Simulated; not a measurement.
SiC: geometry relaxation (part 3 of 3)

The same run, continued: SiC (slab, 12 atoms in the cell); DFT r2SCAN, scalar-relativistic, plane waves, PAW, no spin polarisation; cutoff 500 eV, 9×5×1 k-mesh, Gaussian smearing of 0.05 eV. The structure derives from an entry of the Crystallography Open Database. The input holds or restrains some coordinates. It belongs to a series of runs on one base structure; here: clean slab, lower half held.

**Output, continued**
```
  k-point 1: bands = ["-16.4539", "-15.3347", "-13.8817", "-13.6778", "-12.5927", "-11.4772", "-8.5096", "-8.2902", "-7.5654", "-6.2593", "-5.5477", "-4.9952", "-3.8837", "-3.6396", "-3.0945", "-2.3496", "-2.1989", "-2.0447", "-2.0424", "-1.8849", "-1.3205", "-1.0810", "-0.4323", "-0.3961", "1.3407", "2.4297", "3.0968", "3.7536", "4.6047", "5.1335", "5.3560", "5.5127", "5.9429", "6.2664", "6.7242", "6.8767"]
  k-point 2: bands = ["-15.8923", "-15.0349", "-14.5907", "-13.9221", "-13.0714", "-12.2693", "-8.1672", "-7.3927", "-6.3320", "-5.9920", "-4.7863", "-4.2116", "-3.9320", "-3.7020", "-3.5132", "-2.8767", "-2.6372", "-2.4827", "-2.2427", "-2.1885", "-1.5780", "-1.1744", "-0.8058", "-0.6358", "0.9474", "2.1597", "3.4421", "3.8059", "4.7342", "5.2257", "5.7142", "5.9690", "6.0397", "6.3619", "6.5179", "6.7092"]
  k-point 14: bands = ["-13.5993", "-13.0807", "-12.7302", "-12.4358", "-12.0567", "-11.0972", "-8.9284", "-8.7711", "-8.5698", "-8.3225", "-7.8910", "-7.2317", "-5.0545", "-4.3953", "-3.9746", "-3.8884", "-3.5521", "-3.3283", "-3.0092", "-2.7173", "-2.4868", "-2.3996", "-0.9890", "-0.2043", "0.6205", "1.3512", "3.7900", "3.9615", "4.3936", "4.5865", "5.1188", "5.3736", "5.9186", "6.2418", "6.7261", "7.0129"]
--- Relaxed structure (6 steps of the walk, 6 accepted, 0 SCFs on fresh bases) ---
  F+E_penalty+E_count = -5342.20958495 eV   max|allowed force component| = 5.319e-3 eV/Å
  atoms:
    - { symbol: Si, position: [0.0, 0.9953971171, 0.3661563601] }
    - { symbol: C, position: [0.0, 0.6196028829, 0.3661563601] }
    - { symbol: Si, position: [0.49999999999999994, 0.4953971171, 0.40439740009999997] }
    - { symbol: C, position: [0.49999999999999994, 0.1196028829, 0.40439740009999997] }
    - { symbol: Si, position: [0.49999999999999994, 0.9953971171, 0.48087947999999997] }
    - { symbol: C, position: [0.49999999999999994, 0.6196028829, 0.48087947999999997] }
    - { symbol: Si, position: [-5.197341735470162e-19, 0.4925453765971866, 0.5177225539630376] }
    - { symbol: C, position: [-9.091747840182743e-20, 0.11910402585197737, 0.5181956359246895] }
    - { symbol: Si, position: [1.8191129121579116e-18, 1.0053784464695652, 0.5982914846894413] }
    - { symbol: C, position: [2.1863396615819556e-18, 0.6315991565398292, 0.5969505635251875] }
    - { symbol: Si, position: [0.49999999999999994, 0.4733100653943756, 0.622629969480019] }
    - { symbol: C, position: [0.49999999999999994, 0.13268893589055894, 0.6293163869634497] }
```

**Trajectory as extended XYZ (Å, eV, eV/Å), 6 frames, from step=1 to step=6**
```
12
Lattice="3.0752 0.0000 0.0000 0.0000 5.0482 0.0000 0.0000 0.0000 23.2141" Properties=species:S:1:pos:R:3:forces:R:3 step=1 energy=-5341.46758
Si    0.0000    5.0249    8.5000    0.0000  -2.6643   1.9115
C     0.0000    3.1279    8.5000    0.0000   1.5541   1.3601
Si    1.5376    2.5008    9.3877    0.0000   0.9422  -2.5996
C     1.5376    0.6038    9.3877    0.0000   0.6298  -1.1305
Si    1.5376    5.0249   11.1632    0.0000  -0.5627   0.1749
C     1.5376    3.1279   11.1632    0.0000   0.1012   0.6796
Si    0.0000    2.5008   12.0509    0.0000  -0.5627  -0.1748
C     0.0000    0.6038   12.0509    0.0000   0.1012  -0.6797
Si    0.0000    5.0249   13.8264    0.0000   0.9422   2.5996
C     0.0000    3.1279   13.8264    0.0000   0.6298   1.1303
Si    1.5376    2.5008   14.7141    0.0000  -2.6643  -1.9115
C     1.5376    0.6038   14.7141    0.0000   1.5540  -1.3602
12
Lattice="3.0752 0.0000 0.0000 0.0000 5.0482 0.0000 0.0000 0.0000 23.2141" Properties=species:S:1:pos:R:3:forces:R:3 step=2 energy=-5342.00208
Si    0.0000    5.0249    8.5000    0.0000  -2.6705   1.9107
C     0.0000    3.1279    8.5000    0.0000   1.5584   1.3662
Si    1.5376    2.5008    9.3877    0.0000   0.9501  -2.6595
C     1.5376    0.6038    9.3877    0.0000   0.6162  -1.1461
Si    1.5376    5.0249   11.1632    0.0000  -0.5219   0.2277
C     1.5376    3.1279   11.1632    0.0000   0.0882   0.4756
Si    0.0000    2.4941   12.0324    0.0000  -0.2250  -0.5945
C     0.0000    0.6035   12.0477    0.0000   0.2527  -0.4718
Si    0.0000    5.0936   13.8663    0.0000   0.2727   0.8861
C     0.0000    3.2047   13.7799    0.0000  -0.0022   1.4741
Si    1.5376    2.4709   14.5329    0.0000  -1.7335  -0.7469
C     1.5376    0.6601   14.6708    0.0000   1.4135  -0.7210
12
Lattice="3.0752 0.0000 0.0000 0.0000 5.0482 0.0000 0.0000 0.0000 23.2141" Properties=species:S:1:pos:R:3:forces:R:3 step=3 energy=-5342.14637
Si    0.0000    5.0249    8.5000    0.0000  -2.6608   1.9270
C     0.0000    3.1279    8.5000    0.0000   1.5491   1.3760
Si    1.5376    2.5008    9.3877    0.0000   0.9340  -2.7334
C     1.5376    0.6038    9.3877    0.0000   0.5995  -1.2025
Si    1.5376    5.0249   11.1632    0.0000  -0.5359   0.1160
C     1.5376    3.1279   11.1632    0.0000   0.0864   0.5692
Si    0.0000    2.4841   12.0207    0.0000   0.2343  -0.0451
C     0.0000    0.6045   12.0300    0.0000  -0.0561   0.0673
Si    0.0000    5.1021   13.8971    0.0000  -0.7899  -0.2189
C     0.0000    3.1905   13.8592    0.0000  -0.0623   0.1639
Si    1.5376    2.3515   14.4429    0.0000   2.2181  -0.2250
C     1.5376    0.6876   14.6146    0.0000  -1.5154   0.2064
12
Lattice="3.0752 0.0000 0.0000 0.0000 5.0482 0.0000 0.0000 0.0000 23.2141" Properties=species:S:1:pos:R:3:forces:R:3 step=4 energy=-5342.20820
Si    0.0000    5.0249    8.5000    0.0000  -2.6589   1.9361
C     0.0000    3.1279    8.5000    0.0000   1.5446   1.3814
Si    1.5376    2.5008    9.3877    0.0000   0.9278  -2.7491
C     1.5376    0.6038    9.3877    0.0000   0.6009  -1.2168
Si    1.5376    5.0249   11.1632    0.0000  -0.4843   0.1094
C     1.5376    3.1279   11.1632    0.0000   0.1096   0.5709
Si    0.0000    2.4896   12.0208    0.0000  -0.0781  -0.0929
C     0.0000    0.6022   12.0326    0.0000  -0.0240  -0.0598
Si    0.0000    5.0684   13.8877    0.0000   0.0399   0.0164
C     0.0000    3.1836   13.8515    0.0000  -0.0766   0.0969
Si    1.5376    2.3783   14.4470    0.0000   0.0076   0.0338
C     1.5376    0.6578   14.6136    0.0000   0.0938  -0.0268
12
Lattice="3.0752 0.0000 0.0000 0.0000 5.0482 0.0000 0.0000 0.0000 23.2141" Properties=species:S:1:pos:R:3:forces:R:3 step=5 energy=-5342.20945
Si    0.0000    5.0249    8.5000    0.0000  -2.6589   1.9358
C     0.0000    3.1279    8.5000    0.0000   1.5447   1.3822
Si    1.5376    2.5008    9.3877    0.0000   0.9272  -2.7527
C     1.5376    0.6038    9.3877    0.0000   0.5999  -1.2160
Si    1.5376    5.0249   11.1632    0.0000  -0.5082   0.0920
C     1.5376    3.1279   11.1632    0.0000   0.1007   0.5774
Si    0.0000    2.4875   12.0196    0.0000  -0.0203  -0.0275
C     0.0000    0.6010   12.0303    0.0000   0.0155  -0.0026
Si    0.0000    5.0761   13.8896    0.0000  -0.0127   0.0047
C     0.0000    3.1883   13.8560    0.0000  -0.0076   0.0378
Si    1.5376    2.3882   14.4537    0.0000   0.0103  -0.0027
C     1.5376    0.6687   14.6134    0.0000   0.0093  -0.0285
12
Lattice="3.0752 0.0000 0.0000 0.0000 5.0482 0.0000 0.0000 0.0000 23.2141" Properties=species:S:1:pos:R:3:forces:R:3 step=6 energy=-5342.20958
Si    0.0000    5.0249    8.5000    0.0000  -2.6588   1.9360
C     0.0000    3.1279    8.5000    0.0000   1.5446   1.3825
Si    1.5376    2.5008    9.3877    0.0000   0.9274  -2.7574
C     1.5376    0.6038    9.3877    0.0000   0.5990  -1.2183
Si    1.5376    5.0249   11.1632    0.0000  -0.5107   0.0822
C     1.5376    3.1279   11.1632    0.0000   0.0988   0.5774
Si    0.0000    2.4865   12.0185    0.0000   0.0017   0.0021
C     0.0000    0.6013   12.0295    0.0000  -0.0026  -0.0009
Si    0.0000    5.0753   13.8888    0.0000   0.0038  -0.0053
C     0.0000    3.1884   13.8577    0.0000  -0.0003   0.0014
Si    1.5376    2.3893   14.4538    0.0000  -0.0034   0.0006
C     1.5376    0.6698   14.6090    0.0000   0.0005  -0.0003
```

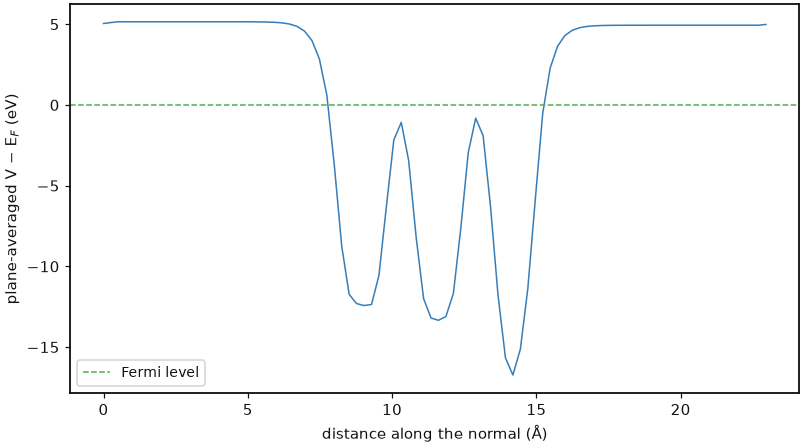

Plane average of the electrostatic potential energy of an electron across the cell, from the Fermi level. The vacuum level lies 4.94 eV above the Fermi level on the upper side and 5.15 eV on the lower.

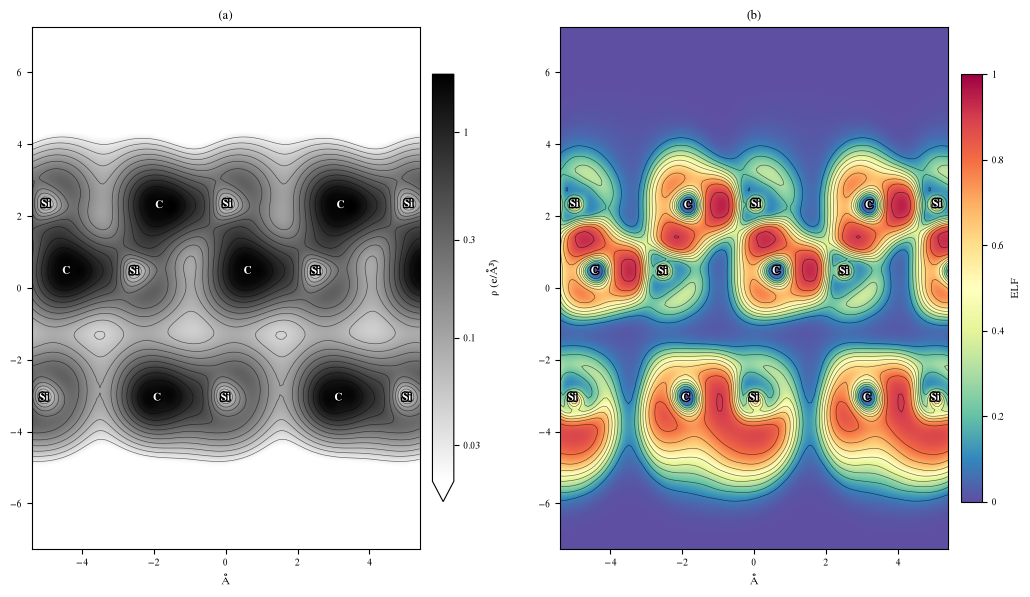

(a) valence electron density; (b) electron localisation function on the (100) plane of the calculation cell, a cut from vacuum to vacuum. Atoms in the plane: Si and C. The density dies away to nearly zero in the vacuum. In a PAW calculation such maps are meaningful between the atoms, not at the nuclei.

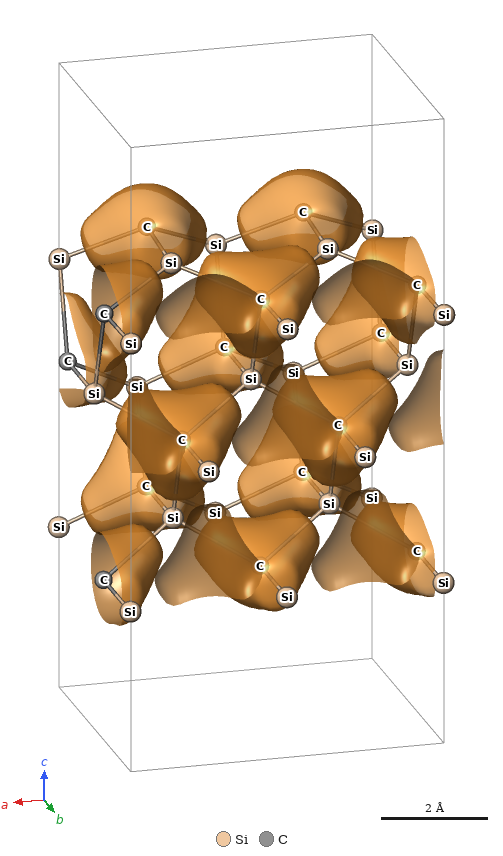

Isosurface of the valence electron density at 0.5 e/Å³ (orange), seen at an oblique angle. Sticks mark near contacts. At this value the density breaks into separate islands; it holds about 55 % of the electrons treated as valence. On the grid the lowest density along these lines, outside the cores, is 0.94 e/Å³ (Si–C, 1.73 Å), 0.79 e/Å³ (Si–C, 1.82 Å), 0.73 e/Å³ (Si–C, 1.87 Å) and 0.62 e/Å³ (Si–C, 1.95 Å).

This output came from the following input.

**The input**
```yaml
crystal:
  lattice:
    - [3.0751950082, 0.0, 0.0]
    - [0.0, 5.0481668524, 0.0]
    - [0.0, 0.0, 23.2141263304]
  atoms:
    - { symbol: Si, position: [0.0, 0.9953971171, 0.3661563601] }
    - { symbol: C, position: [0.0, 0.6196028829, 0.3661563601] }
    - { symbol: Si, position: [0.5, 0.4953971171, 0.4043974001] }
    - { symbol: C, position: [0.5, 0.1196028829, 0.4043974001] }
    - { symbol: Si, position: [0.5, 0.9953971171, 0.48087948] }
    - { symbol: C, position: [0.5, 0.6196028829, 0.48087948] }
    - { symbol: Si, position: [0.0, 0.4953971171, 0.51912052] }
    - { symbol: C, position: [0.0, 0.1196028829, 0.51912052] }
    - { symbol: Si, position: [0.0, 0.9953971171, 0.5956025999] }
    - { symbol: C, position: [0.0, 0.6196028829, 0.5956025999] }
    - { symbol: Si, position: [0.5, 0.4953971171, 0.6338436399] }
    - { symbol: C, position: [0.5, 0.1196028829, 0.6338436399] }
basis:
  ecutwfc: 500
kpoints:
  mp_grid: { grid: [9, 5, 1] }
hamiltonian:
  xc: r2scan
scf:
  occupations: { method: gaussian, width: 0.05 }
output:
  forces: true
  eigenvalues: true
  write_density: true
  write_potential: true
  elf: true
  volumetric_format: npy
relax:
  adjacent_minimum: "off"
  f_tol: 0.03
  max_steps: 70
  constraints: [{ sites: [0, 1, 2, 3, 4, 5] }]
efield:
  axis: 3
  dipole_correction: true
  ramp_width: 0.04
```

Launch command:
```bash
dft run input.yaml --threads 4 --pin off --max-ram 10240MiB --backend cpu --events-out ev --progress --plain --runs-dir out
```

**Key numbers**

| quantity | value |
| --- | --- |
| outcome | converged under the restraints of the input |
| electrons treated | 48 |
| free energy | −5342.2096 eV |
| vacuum level above the Fermi level, top face | 4.94 eV |
| vacuum level above the Fermi level, bottom face | 5.15 eV |
| Fermi energy | 0.209 eV |
| gap on the k-point mesh | 0.82 eV |
| final volume | 360.38 Å³ |
| work function (upper face) | 4.94 eV |
| largest force (length of the vector) at the end, held atoms and coordinates included | 3.289 eV/Å |
| hardware | 4 threads of Arm Neoverse V1, 24 GiB of memory available, shared host |
| wall time | 1.8 min (CPU time 7.2 min) |
| peak memory | 1.4 GiB |

**Remarks**

The program warns: the exchange-correlation potential is rough where the density is thin.
